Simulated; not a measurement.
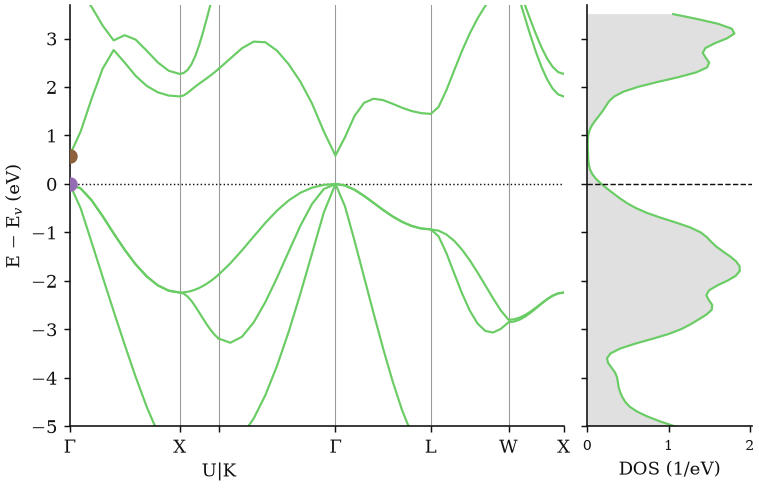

What does this figure show?

Band structure and density of states of zincblende InP, space group F-43m, 2 atoms in the primitive cell, relaxed with r2SCAN (cubic a = 5.908 Å). PBE, built-in PAW set, no spin polarisation, no spin-orbit coupling, 8×8×8 k mesh, 420 eV cutoff. Energies are counted from the top of the valence band. The DOS curve is built from the levels of the k mesh with Gaussians 0.55 eV wide, which also blur the band edges; ripples of that width can come from the mesh.

A semiconductor. The gap along this path is 0.59 eV and direct: both edges lie at Γ. Three bands meet at the valence-band top at Γ: it is triply degenerate (spin aside). The direct gaps are 4.05 eV at X, 2.38 eV at L and 0.59 eV at Γ. Within the window shown, the tallest peak of the filled states lies 1.8 eV under the valence-band top, at about 1.9 states per eV and cell.

Spin-orbit coupling is left out, which matters for In. LDA, GGA and most meta-GGA functionals understate gaps.

Cost: the PBE band structure behind this (2 atoms in its input) took 2.1 s of wall time on 2 threads (processor not recorded). Launch command: `dft run input.yaml --threads 2 --pin off --max-ram 2211MiB --backend cpu --events-out ev --progress --plain --runs-dir out`. The program was a development build.
